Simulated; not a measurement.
## Electronic structure of TaN in real space

```xyz
4
Lattice="0.0000 0.0000 2.8707 2.8947 0.0000 0.0000 0.0000 5.0645 0.0000" Properties=species:S:1:pos:R:3 pbc="T T T"
Ta    0.0000    1.6881    1.4354
Ta    1.4474    4.2204    1.4354
N     0.0000    0.0000    0.0000
N     1.4474    2.5322    0.0000
```

Space group Amm2; changed on purpose from its base cell (strain -0.0100 x Voigt [1, 0, 0, 0, 0, 0], atoms carried along); computed pressure about 4 GPa in this cell.

Theory: DFT PBEsol, scalar-relativistic, plane waves, PAW.

The density is the valence pseudo-density of a PAW calculation; it isn't the true density close to the nuclei.

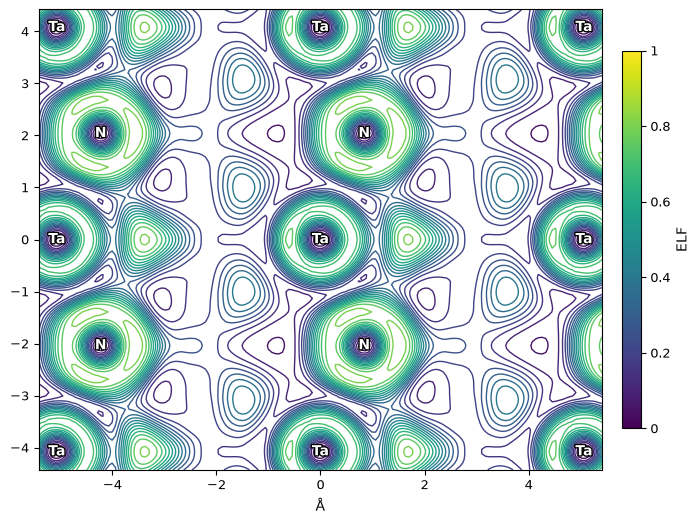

Figure 1. ELF on the (11̄0) plane of the conventional cell.

### What does the map show?

The plane passes through Ta and N nuclei. Ta–N (2.21 Å): the ELF peaks at about 0.80 in the valence shell of N, 0.7 Å from its nucleus, and is about 0.20 at the midpoint; no localised pair shows between them. The ELF has a maximum of about 0.80 in the space between the atoms, on no atom or two-centre bond. The features right at Ta lie inside the PAW spheres, where the map follows smoothed inner orbitals and isn't to be read closely.

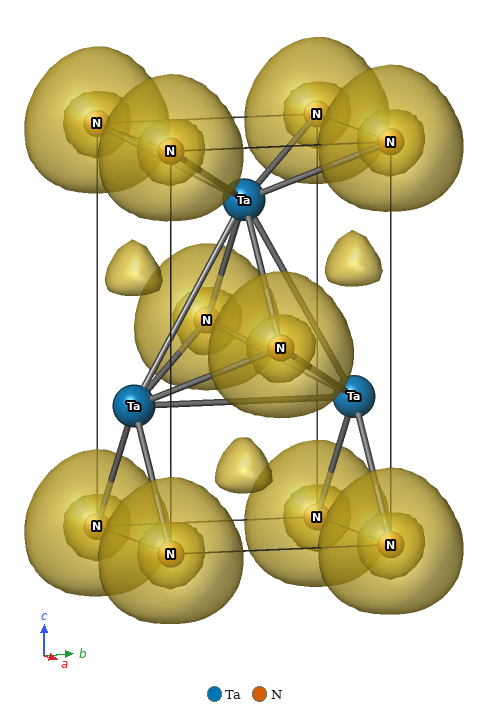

Figure 2. Isosurface of the electron localisation function at 0.65 (yellow), seen slightly off an axis. Core shells and regions of very low density are left out. Sticks mark near contacts.

### Describe the localisation domains.

The surface consists of two regions wrapped around N (the valence shell of each) and two pockets between the atoms, centred on no nucleus (multi-centre or interstitial), counted in one cell of 4 atoms. Regions shared between cells count once. Along the contacts the grid gives the following. Ta–Ta (2.87 Å): the ELF is about 0.25 at the midpoint (no shared electron pair shows on this line).

### Metal or insulator at this level of theory?

It has no gap at the Fermi level in this calculation; for some compounds with open d or f shells that is a failure of the functional, or of the magnetic order tried, and not a property.

The PBEsol single point behind this (2 atoms in its input) needed 26 s of wall time on one thread of Intel Xeon 6975P-C (Granite Rapids), with a peak memory of 0.84 GiB. Launch command: `dft run input.yaml --threads 1 --pin off --max-ram 2560MiB --backend cpu --events-out ev --progress --plain --runs-dir out`. The host was shared, and the program was a development build.
